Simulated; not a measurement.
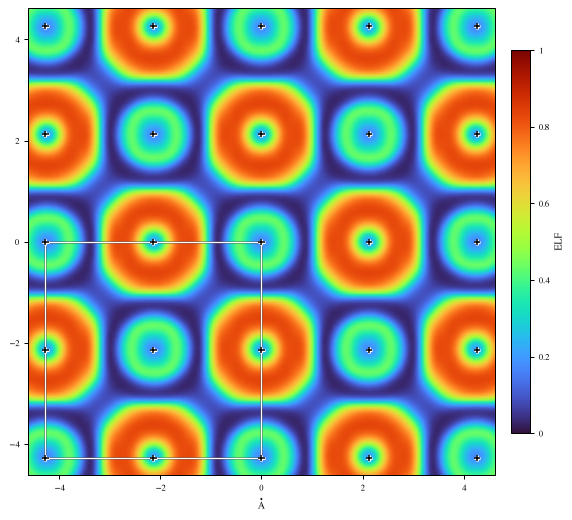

The ELF on a plane through atoms (crosses mark nuclei in the plane).

These are results of DFT PBEsol, scalar-relativistic, plane waves, PAW, not measurements.

Candidates:
A. AlAs (slab), a = 4.01 Å, b = 4.01 Å, c = 24.09 Å, α = 90.00°, β = 90.00°, γ = 90.00°. Relaxed with some atoms held in place (force components of up to 0.5 eV/Å remain on those).
B. Al3As3H (slab), a = 4.01 Å, b = 4.01 Å, c = 26.09 Å, α = 90.00°, β = 90.00°, γ = 90.00°. Relaxed with some atoms held in place (force components of up to 0.6 eV/Å remain on those); spin-polarised.
C. MgO, a = 4.27 Å, b = 4.27 Å, c = 4.27 Å, α = 90.00°, β = 90.00°, γ = 90.00°. Space group Fm-3m; computed pressure about −6 GPa in this cell.

Which system is this?

Answer. Candidate C: MgO on the (010) plane of the conventional cell, which holds Mg and O. Mg–O (2.14 Å): the ELF peaks at about 0.85 in the valence shell of O, 0.7 Å from its nucleus, and is about 0.35 at the midpoint; a largely ionic contact.

Wall-clock times: PBEsol single point (4 atoms), 2.6 s; PBEsol relaxation (2 runs, 6 to 7 atoms), 16 s to 5.3 min each. They ran on 2 threads of various Arm Neoverse and Intel Xeon processors. This isn't a like-for-like benchmark. The hosts were shared, and the program was a development build.
